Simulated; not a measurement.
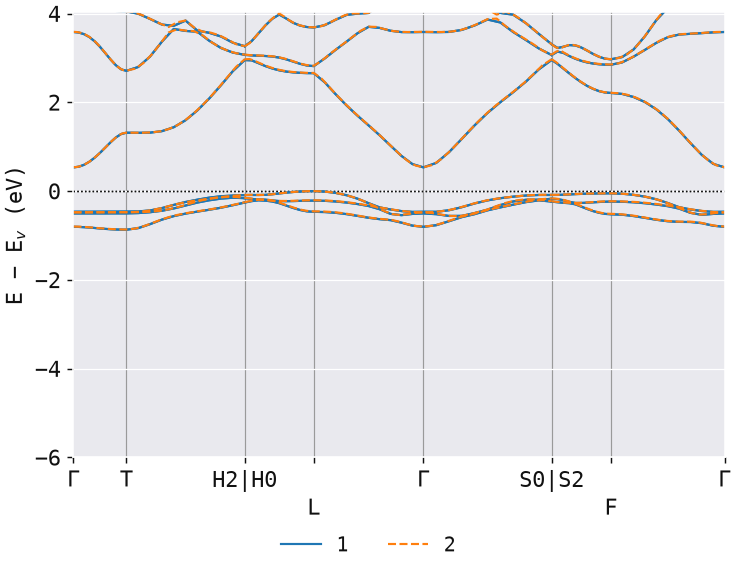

Band structures of Cs$_{2}$O, space group R-3m, 3 atoms in the cell, by two methods on the same cell. Each is counted from its own valence-band top.

> Which curve is which? The methods: PBE+SOC, PBE.

1 is PBE+SOC; 2 is PBE. PBE+SOC gives a gap of 0.54 eV along the path and PBE gives a gap of 0.54 eV along the path. Spin-orbit coupling splits levels that are degenerate without it.

Settings. PBE+SOC: DFT PBE, spin-orbit coupling, plane waves, PAW, 12×12×12 k mesh, 420 eV cutoff, Gaussian smearing of 0.02 eV. PBE: DFT PBE, scalar-relativistic, plane waves, PAW, no spin polarisation, 12×12×12 k mesh, 420 eV cutoff, Gaussian smearing of 0.02 eV.

Of two timed runs behind this, the shorter took 1.8 min of wall time and the longer 1.9 min, on one thread of Intel Xeon Platinum 8488C (Sapphire Rapids), where recorded. Some shared hosts; development build.
